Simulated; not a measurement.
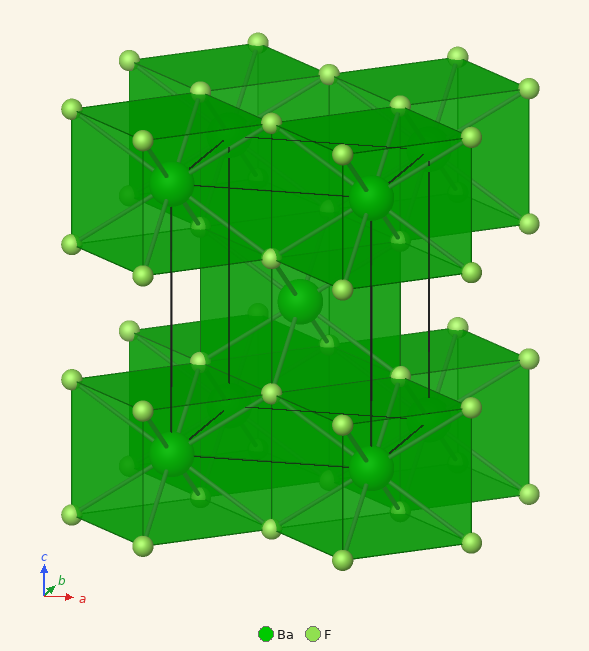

The figure gives a polyhedral picture of the atoms, viewed slightly off an axis. Thin lines show the conventional unit cell, with boundary atoms drawn in all their periodic places. A few atoms beyond the faces are included.

- The stoichiometry is BaF2.
- The structure has I4/mmm (No. 139) symmetry and a body-centred tetragonal lattice.
- The cell holds 6 atoms (2 Ba, 4 F), Z = 2.
- The polyhedra are BaF8 cubes; they share edges.
- Ba bonds to eight F in a cubic arrangement. The neighbours of F are four Ba in a tetrahedral arrangement.
- The bonds build a three-dimensional framework.

The structure was taken from a structure as deposited in the Crystallography Open Database. The cell was then strained or its atoms displaced on purpose. A calculation with the program used it as input.

At this level of theory the cell isn't at rest (stretched, at -5 GPa), so its distances can differ from those at equilibrium, the more so the softer the solid.

Time and hardware: the r2SCAN single point behind this (3 atoms in its input) needed 3.6 s of wall time on 4 threads of Arm Neoverse V1, with a peak memory of 0.59 GiB. The host was shared, so the time is rough. The program was a development build.
